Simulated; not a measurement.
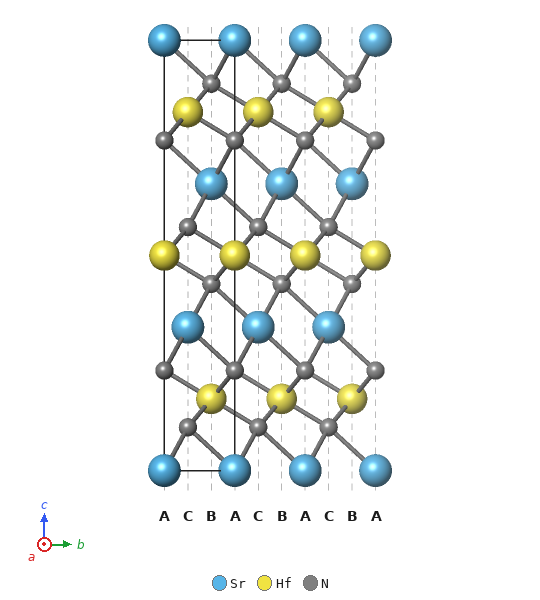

Projection along an edge of the hexagonal mesh, stacking direction c upwards. The dashed lines mark the three columns A (0, 0), B (1/3, 2/3) and C (2/3, 1/3). The sequence starts with the first layer at or above the cell's origin.

System SrHfN2; source of the atomic positions: the input geometry of an electronic-structure calculation (not necessarily at equilibrium).

**List the layers of one repeat.**

Sr(A) – N(C) – Hf(B) – N(A) – Sr(C) – N(B) – Hf(A) – N(C) – Sr(B) – N(A) – Hf(C) – N(B) (twelve layers in 17.77 Å).

**How are the N layers alone stacked?**

N layers alone: CABCAB, the cubic type.

**Which positions between or in the N layers do the other atoms fill?**

Hf: three octahedral sites; Sr: three octahedral sites (per hexagonal cell).

Heights of the layers:

```json
{"layer": "1", "atoms (column)": "Sr(A)", "height (Å)": "0.00", "to next (Å)": "1.79"}
{"layer": "2", "atoms (column)": "N(C)", "height (Å)": "1.79", "to next (Å)": "1.17"}
{"layer": "3", "atoms (column)": "Hf(B)", "height (Å)": "2.96", "to next (Å)": "1.17"}
{"layer": "4", "atoms (column)": "N(A)", "height (Å)": "4.13", "to next (Å)": "1.79"}
{"layer": "5", "atoms (column)": "Sr(C)", "height (Å)": "5.92", "to next (Å)": "1.79"}
{"layer": "6", "atoms (column)": "N(B)", "height (Å)": "7.71", "to next (Å)": "1.17"}
{"layer": "7", "atoms (column)": "Hf(A)", "height (Å)": "8.88", "to next (Å)": "1.17"}
{"layer": "8", "atoms (column)": "N(C)", "height (Å)": "10.05", "to next (Å)": "1.79"}
{"layer": "9", "atoms (column)": "Sr(B)", "height (Å)": "11.84", "to next (Å)": "1.79"}
{"layer": "10", "atoms (column)": "N(A)", "height (Å)": "13.63", "to next (Å)": "1.17"}
{"layer": "11", "atoms (column)": "Hf(C)", "height (Å)": "14.81", "to next (Å)": "1.17"}
{"layer": "12", "atoms (column)": "N(B)", "height (Å)": "15.98", "to next (Å)": "1.79"}
```

Cost: the PBE single point behind this (4 atoms in its input) took 14 s of wall time on one thread (processor not recorded). The program was a development build.
